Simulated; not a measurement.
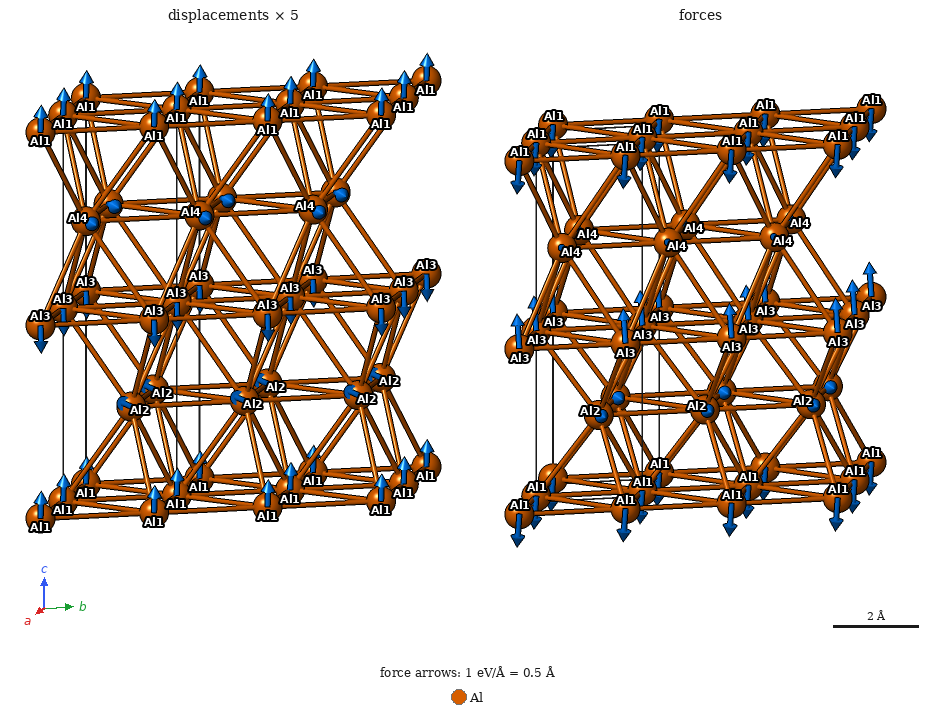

Left: a symmetric starting cell of Al, with blue arrows for the displacements applied to it (without the part that the change of the cell carries along). Right: the displaced structure with the computed forces. Besides, the cell is strained by +6.3 % along [2 1 0], −6.5 % along b, −8.5 % along c (volume −9.1 %). The picture is a ball-and-stick view of the cell of the calculation, repeated 2 × 3 × 1 with one cell outlined, seen slightly off an axis.

All numbers below come from an electronic-structure code, DFT PBE, scalar-relativistic, plane waves, PAW. Set-up: plane-wave cutoff 420 eV; k-point mesh 16 × 16 × 6; occupations gaussian; smearing width 0.1 eV; no spin polarisation.

### Where do the forces point?

Atoms are displaced by up to 0.17 Å (root mean square over those that move 0.15 Å) relative to the cell: Al2 0.17 Å along [−2 −1 0]. No relaxation follows. The starting cell wasn't computed here and needn't be at equilibrium, so the pressure needn't be due to the change alone. The pressure is 19.5 GPa (not all of it need come from the change, since the unchanged cell can be under pressure at this level too). The principal stresses (compression positive) are 29.1 GPa along c, 23.9 GPa along b, 5.6 GPa along [2 1 0]. The largest forces, 1.7 eV/Å, act on Al1 and Al3; on Al1 it points along [−1 0 −2]. The forces mostly point back along the displacements (cosine −0.86). Near-neighbour distances before and after: Al–Al 2.822 → 2.465 to 2.919 Å. The space group (tolerance 0.01 Å) goes from P6_3/mmc (No. 194) to Amm2 (No. 38).

The PBE single point behind this (4 atoms in its input) needed 17 s (wall time) on one thread (processor not recorded). The program was a development build.
